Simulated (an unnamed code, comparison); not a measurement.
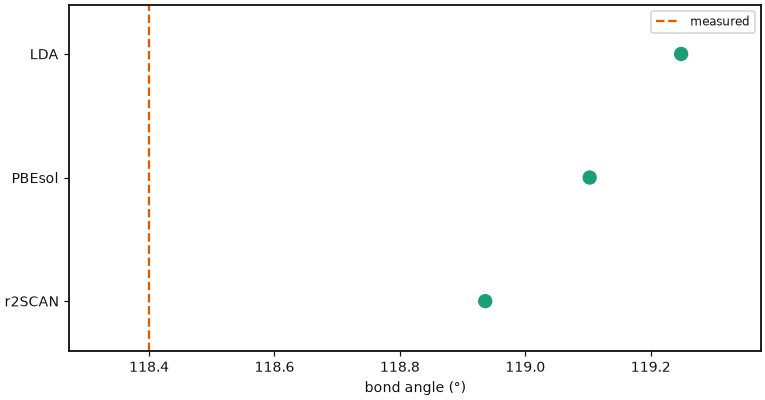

Caption: Angle As–Ru–As by several levels of theory beside the measured value for SrRu₂As₂ (ThCr2Si2-type tetragonal), space group I4/mmm (No. 139).

The measurement: from powder XRD refined structure; polycrystalline, solid state reaction.

Settings: LDA: 420 eV, k mesh 12×12×12, own relaxed cell; PBEsol: 420 eV, k mesh 12×12×12, own relaxed cell; r2SCAN: 500 eV, k mesh 12×12×12, own relaxed cell.

The measured value is 118.4 °. Nearest: r2SCAN. From nearest to farthest: r2SCAN 118.9 (+0.5); PBEsol 119.1 (+0.7); LDA 119.2 (+0.8) (values in °). All levels lie above the measurement.

Computed with the unnamed code: density functional and related methods for the ideal system with static nuclei, beside a published experiment.

Keep in mind: about the measurement: derived from the refined lattice parameters and As z coordinate; about the measurement and the calculation: same angle, the two-fold one bisected by the c axis, as the refined a, c and z confirm.

Notes kept with the whole set of runs made for this paper; some concern runs or levels that aren't shown here:
- Plain PBE (with or without D3, U or spin-orbit coupling) is not among the levels shown.

Cost: 8 of the runs behind this (unnamed code; inputs of 5 atoms) needed 5.9 s to 44 min of wall time each (median 3.3 min), on 2 to 4 threads of various Arm Neoverse and Intel Xeon processors. Of these: r2SCAN single point, 5.9 s on 4 threads; PBEsol elastic-constant run, 44 min on 2 threads. This isn't a like-for-like benchmark. The hosts were shared, and the unnamed code was a development build.
